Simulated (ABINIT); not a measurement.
# G0W0 calculation of BaTiO3 (part 2 of 4)

The same run, continued: BaTiO3 (R3m, 5 atoms in the cell); Kohn-Sham DFT of a periodic cell, PBE, PseudoDojo NC SR PBE v0.4.1 standard, G0W0, no spin polarisation (ABINIT 10.8.3); cutoff 952.4 eV, 4×4×4 k-mesh, fixed occupations. The structure derives from an entry of the Crystallography Open Database.

Geometry of the input (Å; fractional positions):
```
2.8274  1.6324  2.3184
-2.8274  1.6324  2.3184
0.0000  -3.2648  2.3184
Ba 0.0000  0.0000  0.0000
Ti 0.4845  0.4845  0.4845
O  0.5086  0.0175  0.5086
O  0.0175  0.5086  0.5086
O  0.5086  0.5086  0.0175
```

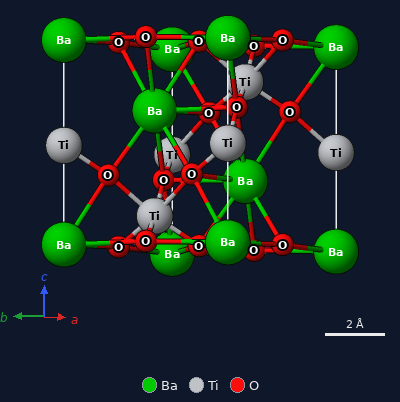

Figure 1. The structure as given in the input (ball-and-stick view of the cell 3 times as large as that of the calculation, set on its symmetry axes, seen at an oblique angle).

## Output, continued
```
--- !ResultsGS
iteration_state: {dtset: 1, }
comment   : Summary of ground state results
lattice_vectors:
- [  5.3429485,   3.0847528,   4.3811288, ]
- [ -5.3429485,   3.0847528,   4.3811288, ]
- [  0.0000000,  -6.1695056,   4.3811288, ]
lattice_lengths: [   7.56684,    7.56684,    7.56684, ]
lattice_angles: [ 89.837,  89.837,  89.837, ] # degrees, (23, 13, 12)
lattice_volume:   4.3325005E+02
convergence: {deltae: -4.832E-13, res2:  2.550E-14, residm:  2.815E-14, diffor: null, }
etotal    :  -1.37384757E+02
entropy   :   0.00000000E+00
fermie    :   2.41035416E-01
cartesian_stress_tensor: # hartree/bohr^3
- [ -1.32152799E-04,   0.00000000E+00,   0.00000000E+00, ]
- [  0.00000000E+00,  -1.32152802E-04,   0.00000000E+00, ]
- [  0.00000000E+00,   0.00000000E+00,  -1.25738655E-04, ]
pressure_GPa:   3.8252E+00
xred      :
- [  0.0000E+00,   0.0000E+00,   0.0000E+00, Ba]
- [  4.8450E-01,   4.8450E-01,   4.8450E-01, Ti]
- [  5.0860E-01,   1.7500E-02,   5.0860E-01,  O]
- [  1.7500E-02,   5.0860E-01,   5.0860E-01,  O]
- [  5.0860E-01,   5.0860E-01,   1.7500E-02,  O]
cartesian_forces: # hartree/bohr
- [ -6.58031314E-20,   2.89530464E-19,  -2.63903640E-03, ]
- [  4.60817374E-20,   4.52203704E-20,   1.31913912E-03, ]
- [  1.80487903E-03,  -1.04204740E-03,   4.39965759E-04, ]
- [ -1.80487903E-03,  -1.04204740E-03,   4.39965759E-04, ]
- [  3.62327459E-20,   2.08409479E-03,   4.39965759E-04, ]
force_length_stats: {min:   1.31913912E-03, max:   2.63903640E-03, mean:   2.06965214E-03, }
...

 Integrated electronic density in atomic spheres:
 ------------------------------------------------
 Atom  Sphere_radius  Integrated_density
    1        2.00000          5.28712332
    2        2.00000          9.45012160
    3        2.00000          6.22927080
    4        2.00000          6.22927080
    5        2.00000          6.22927080
================================================================================

 ----iterations are completed or convergence reached----

 Mean square residual over all n,k,spin=   25.784E-17; max=  28.146E-15
 reduced coordinates (array xred) for    5 atoms
       0.000000000000      0.000000000000      0.000000000000
       0.484500000000      0.484500000000      0.484500000000
       0.508600000000      0.017500000000      0.508600000000
       0.017500000000      0.508600000000      0.508600000000
       0.508600000000      0.508600000000      0.017500000000
 rms dE/dt=  9.2337E-03; max dE/dt=  1.1427E-02; dE/dt below (all hartree)
    1       0.011427323605      0.011427323605      0.011427323605
    2      -0.005913952938     -0.005913952938     -0.005913952938
    3      -0.008491098465      0.010795653144     -0.008491098465
    4       0.010795653144     -0.008491098465     -0.008491098465
    5      -0.008491098465     -0.008491098465      0.010795653144

 cartesian coordinates (angstrom) at end:
    1      0.00000000000000     0.00000000000000     0.00000000000000
    2      0.00000000000000     0.00000000000000     3.36978493985099
    3      1.38851974037647    -0.80166224595060     2.39884174562355
    4     -1.38851974037647    -0.80166224595060     2.39884174562354
    5     -0.00000000000000     1.60332449190121     2.39884174562355

 cartesian forces (hartree/bohr) at end:
    1     -0.00000000000000     0.00000000000000    -0.00263903639576
    2      0.00000000000000     0.00000000000000     0.00131913911744
    3      0.00180487903370    -0.00104204739587     0.00043996575944
    4     -0.00180487903370    -0.00104204739587     0.00043996575944
    5      0.00000000000000     0.00208409479175     0.00043996575944
 frms,max,avg= 1.2197187E-03 2.6390364E-03   0.000E+00  0.000E+00  3.073E-05 h/b

 cartesian forces (eV/Angstrom) at end:
    1     -0.00000000000000     0.00000000000000    -0.13570470770724
    2      0.00000000000000     0.00000000000000     0.06783286075356
    3      0.09281061152061    -0.05358423154046     0.02262394898456
    4     -0.09281061152061    -0.05358423154046     0.02262394898456
    5      0.00000000000000     0.10716846308092     0.02262394898456
 frms,max,avg= 6.2720455E-02 1.3570471E-01   0.000E+00  0.000E+00  1.580E-03 e/A
 length scales=  7.566841348300  7.566841348300  7.566841348300 bohr
              =  4.004199997322  4.004199997322  4.004199997322 angstroms
 Fermi (or HOMO) energy (hartree) =   0.24104   Average Vxc (hartree)=  -0.41993
 Eigenvalues (hartree) for nkpt=  13  k points:
 kpt#   1, nband= 20, wtk=  0.01563, kpt=  0.0000  0.0000  0.0000 (reduced coord)
  -1.82544   -0.95381   -0.95381   -0.95363   -0.66875   -0.37462   -0.35005   -0.35005
  -0.12350   -0.12350   -0.12344    0.16013    0.16015    0.16015    0.19300    0.19300
   0.20173    0.22201    0.22682    0.22682
 prteigrs : prtvol=0 or 1, do not print more k-points.

--- !EnergyTerms
iteration_state     : {dtset: 1, }
comment             : Components of total free energy in Hartree
kinetic             :  6.28246164661438E+01
hartree             :  3.01847471930795E+01
xc                  : -2.80776362320590E+01
Ewald energy        : -1.03236698731937E+02
psp_core            :  5.54130927004407E+00
local_psp           : -1.01308921689503E+02
non_local_psp       : -3.31217338819789E+00
total_energy        : -1.37384757112429E+02
total_energy_eV     : -3.73842969009659E+03
band_energy         : -1.05881585345354E+01
...

 Cartesian components of stress tensor (hartree/bohr^3)
  sigma(1 1)= -1.32152799E-04  sigma(3 2)=  0.00000000E+00
  sigma(2 2)= -1.32152802E-04  sigma(3 1)=  0.00000000E+00
  sigma(3 3)= -1.25738655E-04  sigma(2 1)=  0.00000000E+00

-Cartesian components of stress tensor (GPa)         [Pressure=  3.8252E+00 GPa]
- sigma(1 1)= -3.88806959E+00  sigma(3 2)=  0.00000000E+00
- sigma(2 2)= -3.88806966E+00  sigma(3 1)=  0.00000000E+00
- sigma(3 3)= -3.69935894E+00  sigma(2 1)=  0.00000000E+00

================================================================================
== DATASET  2 ==================================================================

--- !DatasetInfo
iteration_state: {dtset: 2, }
dimensions: {natom: 5, nkpt: 13, mband: 242, nsppol: 1, nspinor: 1, nspden: 1, mpw: 4337, }
cutoff_energies: {ecut:  35.0, pawecutdg:  -1.0, }
electrons: {nelect:   4.00000000E+01, charge:   0.00000000E+00, occopt:   1.00000000E+00, tsmear:   1.00000000E-02, }
meta: {optdriver: 0, ionmov: 0, optcell: 0, iscf: -2, paral_kgb: 0, }
...

 mkfilename : getden/=0, take file _DEN from output of DATASET   1.

 Exchange-correlation functional for the present dataset will be:
  GGA: Perdew-Burke-Ernzerhof functional - ixc=11
  J.P.Perdew, K.Burke, M.Ernzerhof, PRL 77, 3865 (1996)

 Real(R)+Recip(G) space primitive vectors, cartesian coordinates (Bohr,Bohr^-1):
 R(1)=  5.3429485  3.0847528  4.3811288  G(1)=  0.0935813  0.0540292  0.0760839
 R(2)= -5.3429485  3.0847528  4.3811288  G(2)= -0.0935813  0.0540292  0.0760839
 R(3)=  0.0000000 -6.1695056  4.3811288  G(3)=  0.0000000 -0.1080584  0.0760839
 Unit cell volume ucvol=  4.3325005E+02 bohr^3
 Angles (23,13,12)=  8.98370000E+01  8.98370000E+01  8.98370000E+01 degrees

 getcut: wavevector=  0.0000  0.0000  0.0000  ngfft=  45  45  45
         ecut(hartree)=     35.000   => boxcut(ratio)=   2.18345
--------------------------------------------------------------------------------

================================================================================
 Non-SCF case, kpt    1 (  0.00000  0.00000  0.00000), residuals and eigenvalues=
  7.71E-14  1.52E-13  1.48E-13  1.78E-13  9.15E-13  6.65E-14  4.53E-14  7.93E-13
  7.47E-13  5.44E-14  7.12E-14  7.86E-14  4.61E-14  8.28E-13  7.79E-14  6.64E-14
  1.09E-13  4.62E-14  4.62E-14  6.87E-13  4.90E-14  7.77E-13  9.54E-13  6.43E-14
  1.63E-13  3.96E-13  4.69E-13  6.30E-14  4.88E-13  3.38E-14  3.80E-13  1.05E-13
  6.48E-13  3.39E-13  1.22E-13  9.34E-13  1.97E-13  5.54E-14  1.36E-13  4.75E-14
  1.23E-13  5.32E-14  8.23E-14  8.36E-13  9.39E-14  7.81E-13  3.54E-13  6.90E-13
  5.87E-14  7.77E-14  6.25E-13  1.71E-13  6.77E-14  7.33E-14  3.54E-13  9.72E-13
  3.58E-14  5.58E-14  4.99E-14  9.63E-14  1.15E-13  2.99E-13  8.21E-14  4.18E-14
  4.91E-14  3.49E-14  5.89E-14  9.84E-14  2.04E-13  1.09E-13  6.99E-13  3.83E-13
  1.97E-13  7.12E-14  1.33E-13  8.08E-14  2.89E-13  1.21E-13  5.14E-14  3.46E-13
  1.31E-13  3.69E-13  6.41E-14  7.81E-13  1.57E-13  1.50E-13  2.21E-13  7.54E-14
  4.94E-13  2.71E-13  2.72E-13  3.84E-13  1.75E-13  3.25E-13  1.16E-13  6.34E-13
  3.09E-13  1.20E-13  9.89E-14  7.97E-13  2.49E-13  9.78E-13  9.09E-13  7.33E-13
  7.32E-13  6.47E-13  5.22E-13  6.94E-13  6.94E-13  5.15E-13  2.94E-13  2.58E-13
  5.69E-13  7.69E-13  8.01E-13  7.11E-13  1.05E-13  2.37E-13  1.84E-13  5.29E-13
  2.47E-13  2.99E-13  2.33E-13  3.81E-13  7.16E-13  2.23E-13  4.48E-13  1.17E-13
  1.54E-13  5.62E-13  6.99E-13  4.65E-13  4.37E-13  5.04E-13  8.96E-13  2.70E-13
  7.52E-13  2.38E-13  1.26E-13  1.06E-13  2.78E-13  3.00E-13  4.69E-13  1.95E-13
  6.64E-13  2.75E-13  6.04E-13  3.09E-13  4.92E-13  2.44E-13  4.43E-13  5.52E-13
  1.89E-13  4.83E-13  2.57E-13  2.38E-13  2.06E-13  2.10E-13  3.63E-13  4.45E-13
  2.59E-13  2.74E-13  9.02E-13  1.29E-13  1.51E-13  9.54E-13  2.58E-13  3.56E-13
  6.77E-13  2.66E-13  4.90E-13  5.71E-13  4.57E-13  3.91E-13  2.79E-13  8.20E-13
  3.57E-13  5.50E-13  8.61E-13  8.20E-13  5.07E-13  4.50E-13  6.02E-13  6.53E-13
  2.87E-13  9.18E-13  5.57E-13  2.56E-13  3.42E-13  4.43E-13  8.37E-13  4.50E-13
  4.48E-13  3.61E-13  6.33E-13  4.17E-13  8.15E-13  7.33E-13  5.22E-13  5.75E-13
  4.13E-13  3.66E-13  6.50E-13  9.45E-13  8.07E-13  4.82E-13  7.95E-13  8.62E-13
  8.37E-13  4.72E-13  6.84E-13  4.50E-13  7.45E-13  7.43E-13  8.73E-13  3.48E-13
  4.69E-13  7.65E-13  5.99E-13  8.02E-13  7.09E-13  8.97E-13  1.92E-12  3.04E-12
  5.48E-12  2.36E-12  1.90E-12  1.30E-11  4.24E-12  3.30E-12  1.56E-10  2.12E-09
  2.44E-09  4.03E-08  2.53E-08  1.90E-06  2.88E-05  7.11E-05  4.34E-05  5.59E-05
  6.41E-04  6.07E-04
 -1.8254E+00 -9.5381E-01 -9.5381E-01 -9.5363E-01 -6.6875E-01 -3.7462E-01
 -3.5005E-01 -3.5005E-01 -1.2350E-01 -1.2350E-01 -1.2344E-01  1.6013E-01
  1.6015E-01  1.6015E-01  1.9300E-01  1.9300E-01  2.0173E-01  2.2201E-01
  2.2682E-01  2.2682E-01  3.3029E-01  3.3029E-01  3.3539E-01  4.0887E-01
  4.0887E-01  4.2974E-01  4.2974E-01  5.1355E-01  5.5857E-01  5.5857E-01
  5.5910E-01  7.7405E-01  8.5925E-01  8.5925E-01  8.6876E-01  9.2545E-01
  9.6293E-01  9.6293E-01  9.7470E-01  1.0115E+00  1.0227E+00  1.0227E+00
  1.0929E+00  1.0929E+00  1.1792E+00  1.1797E+00  1.1797E+00  1.2993E+00
  1.2993E+00  1.3020E+00  1.3802E+00  1.3802E+00  1.4063E+00  1.4063E+00
  1.4108E+00  1.4323E+00  1.4518E+00  1.4614E+00  1.4614E+00  1.5519E+00
  1.5519E+00  1.5868E+00  1.5909E+00  1.5911E+00  1.5911E+00  1.6177E+00
  1.6348E+00  1.6422E+00  1.6422E+00  1.7624E+00  1.8070E+00  1.8070E+00
  1.8341E+00  1.8508E+00  1.8508E+00  1.8666E+00  1.8761E+00  1.8761E+00
  1.8806E+00  1.9195E+00  1.9195E+00  1.9385E+00  1.9385E+00  1.9395E+00
  2.0285E+00  2.0471E+00  2.0471E+00  2.0495E+00  2.0495E+00  2.0619E+00
  2.0619E+00  2.0806E+00  2.0907E+00  2.0930E+00  2.0930E+00  2.4012E+00
  2.4254E+00  2.4316E+00  2.4316E+00  2.4546E+00  2.4546E+00  2.4666E+00
  2.4666E+00  2.4699E+00  2.4840E+00  2.5103E+00  2.5245E+00  2.5245E+00
  2.5973E+00  2.6913E+00  2.6913E+00  2.6990E+00  2.7189E+00  2.7189E+00
  2.7358E+00  2.7621E+00  2.7621E+00  2.7789E+00  2.8398E+00  2.8570E+00
  2.8570E+00  2.8698E+00  2.8698E+00  2.9126E+00  2.9126E+00  2.9179E+00
  2.9535E+00  2.9535E+00  2.9580E+00  2.9744E+00  2.9744E+00  2.9999E+00
  3.0020E+00  3.0020E+00  3.0093E+00  3.0329E+00  3.0329E+00  3.1519E+00
  3.1519E+00  3.1810E+00  3.1924E+00  3.1924E+00  3.2049E+00  3.2049E+00
  3.2068E+00  3.2168E+00  3.2202E+00  3.2529E+00  3.2667E+00  3.2667E+00
  3.3533E+00  3.3533E+00  3.3563E+00  3.3645E+00  3.3645E+00  3.3771E+00
  3.3771E+00  3.3900E+00  3.4205E+00  3.4205E+00  3.4214E+00  3.4293E+00
  3.4493E+00  3.4493E+00  3.4548E+00  3.4792E+00  3.4792E+00  3.4794E+00
  3.5091E+00  3.5091E+00  3.5151E+00  3.5558E+00  3.5558E+00  3.5940E+00
  3.6339E+00  3.6505E+00  3.6505E+00  3.6608E+00  3.6608E+00  3.6775E+00
  3.6816E+00  3.6817E+00  3.6817E+00  3.6863E+00  3.6939E+00  3.6939E+00
  3.8885E+00  3.9923E+00  3.9923E+00  3.9926E+00  4.0122E+00  4.0122E+00
  4.0518E+00  4.0543E+00  4.0543E+00  4.0713E+00  4.0839E+00  4.0839E+00
  4.1222E+00  4.1303E+00  4.1303E+00  4.1368E+00  4.1368E+00  4.1389E+00
  4.2126E+00  4.2126E+00  4.2274E+00  4.2396E+00  4.2396E+00  4.2397E+00
  4.2712E+00  4.2712E+00  4.2978E+00  4.3172E+00  4.3329E+00  4.3704E+00
  4.3704E+00  4.3767E+00  4.3845E+00  4.3849E+00  4.3886E+00  4.3886E+00
  4.4024E+00  4.4024E+00  4.4151E+00  4.4151E+00  4.4159E+00  4.4294E+00
  4.4294E+00  4.4308E+00  4.4691E+00  4.4691E+00  4.5124E+00  4.5124E+00
  4.5226E+00  4.5886E+00  4.5887E+00  4.6042E+00  4.6213E+00  4.6217E+00
  4.6233E+00  4.6442E+00
 prteigrs : prtvol=0 or 1, do not print more k-points.

--- !ResultsGS
iteration_state: {dtset: 2, }
comment   : Summary of ground state results
lattice_vectors:
- [  5.3429485,   3.0847528,   4.3811288, ]
- [ -5.3429485,   3.0847528,   4.3811288, ]
- [  0.0000000,  -6.1695056,   4.3811288, ]
lattice_lengths: [   7.56684,    7.56684,    7.56684, ]
lattice_angles: [ 89.837,  89.837,  89.837, ] # degrees, (23, 13, 12)
lattice_volume:   4.3325005E+02
convergence: {deltae:  0.000E+00, res2:  0.000E+00, residm:  9.967E-13, diffor:  0.000E+00, }
etotal    :  -1.37384757E+02
entropy   :   0.00000000E+00
fermie    :   2.41035416E-01
cartesian_stress_tensor: null
pressure_GPa: null
xred      :
- [  0.0000E+00,   0.0000E+00,   0.0000E+00, Ba]
- [  4.8450E-01,   4.8450E-01,   4.8450E-01, Ti]
- [  5.0860E-01,   1.7500E-02,   5.0860E-01,  O]
- [  1.7500E-02,   5.0860E-01,   5.0860E-01,  O]
- [  5.0860E-01,   5.0860E-01,   1.7500E-02,  O]
cartesian_forces: null
force_length_stats: {min: null, max: null, mean: null, }
...

 Integrated electronic density in atomic spheres:
 ------------------------------------------------
 Atom  Sphere_radius  Integrated_density
    1        2.00000          5.28712332
    2        2.00000          9.45012160
    3        2.00000          6.22927080
    4        2.00000          6.22927080
    5        2.00000          6.22927080
================================================================================

 ----iterations are completed or convergence reached----

 Mean square residual over all n,k,spin=   41.646E-14; max=  99.665E-14
 reduced coordinates (array xred) for    5 atoms
       0.000000000000      0.000000000000      0.000000000000
       0.484500000000      0.484500000000      0.484500000000
       0.508600000000      0.017500000000      0.508600000000
       0.017500000000      0.508600000000      0.508600000000
       0.508600000000      0.508600000000      0.017500000000
```

The ABINIT run behind this (5 atoms in its input) took 9.3 min (wall time) on 4 MPI ranks of Arm Neoverse V1. The command was `mpirun --bind-to none -np 4 abinit run.abi > log 2>&1`. The host was shared with other jobs.
